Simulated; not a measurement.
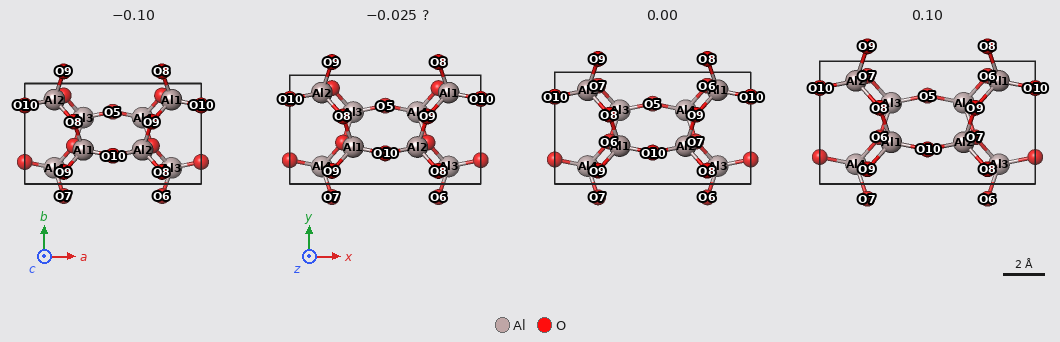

Solid Al$_{2}$O$_{3}$ (Cmc2_1): the cell is strained equally along x and y, with the atoms kept at their fractional coordinates. x, y and z are the Cartesian axes of the input. A ball-and-stick model of the conventional cell (2 times the calculation's cell), seen along the c axis. Lengths and directions refer to the drawn axes.

Method: DFT r2SCAN, scalar-relativistic, plane waves, PAW. Settings: plane-wave cutoff 500 eV; k-point mesh 6 × 6 × 6; occupations gaussian; smearing width 0.05 eV; no spin polarisation. Energies (free energies at the smearing named) are counted from the relaxed crystal.

| strain | ΔE (meV/atom) |
| --- | --- |
| −0.1000 | 472 |
| −0.0750 | 248 |
| −0.0500 | 103 |
| −0.0250 | ? |
| 0.0000 | 0 |
| 0.0250 | 21 |
| 0.0500 | 79 |
| 0.0750 | 167 |
| 0.0875 | 220 |
| 0.1000 | 278 |

Q: Fill in the missing row.

A: A straight line between the two neighbours gives 52 meV/atom. A cubic through the four nearest rows (−0.0750, −0.0500, 0.0000, 0.0250) gives, with Lagrange weights, (−0.1667)(248) + (0.6667)(103) + (0.6667)(0) + (−0.1667)(21) = 24 meV/atom. The calculation gives 24 meV/atom, so the cubic is right to the digits shown and the straight line 28 meV/atom too high, as the curve bends upwards here.

The whole profile:

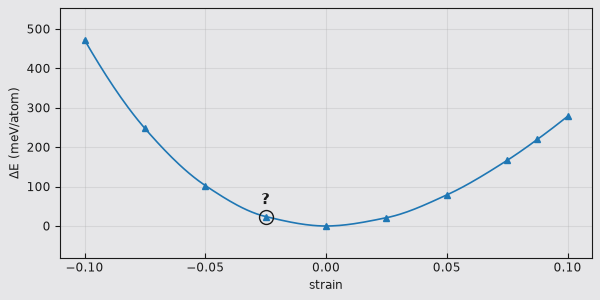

Time and hardware: 10 of the runs behind this (r2SCAN single point; inputs of 10 atoms) took 20 to 31 s of wall time each (median 24 s), on 2 threads of Arm Neoverse V1. Launch command: `dft run input.yaml --threads 2 --pin off --max-ram 5120MiB --backend cpu --events-out ev --progress --plain --runs-dir out`. The hosts were shared, so the times are rough. The program was a development build.
